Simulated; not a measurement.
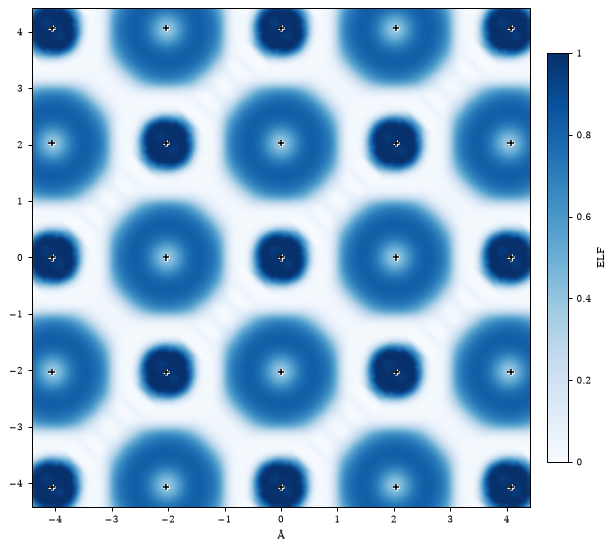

The ELF on a plane through atoms (crosses mark nuclei in the plane).

Theory: DFT PBE, scalar-relativistic, plane waves, PAW.

Candidates:
A. Si, a = 5.47 Å, b = 5.47 Å, c = 5.47 Å, α = 90.00°, β = 90.00°, γ = 90.00°. Space group Fd-3m.
B. LiF, a = 4.07 Å, b = 4.07 Å, c = 4.07 Å, α = 90.00°, β = 90.00°, γ = 90.00°. Space group Fm-3m.
C. RbCl, a = 4.00 Å, b = 4.00 Å, c = 4.00 Å, α = 90.00°, β = 90.00°, γ = 90.00°. Space group Pm-3m.

Q: Which system is this?

A: Candidate B: LiF on the (010) plane of the conventional cell, which holds Li and F. Li–F (2.03 Å): the ELF peaks at about 0.80 in the valence shell of F, 0.6 Å from its nucleus, and falls to about 0 next to Li (an ionic contact with no shared pair).

Run times: 3 timed runs behind this (inputs of 2 atoms) took 1.9 to 11 s of wall time each, on 1 to 2 threads of AMD EPYC 7B13 (Zen 3) or Arm Neoverse V1 (where recorded). Some hosts were shared with other jobs. The program was a development build.
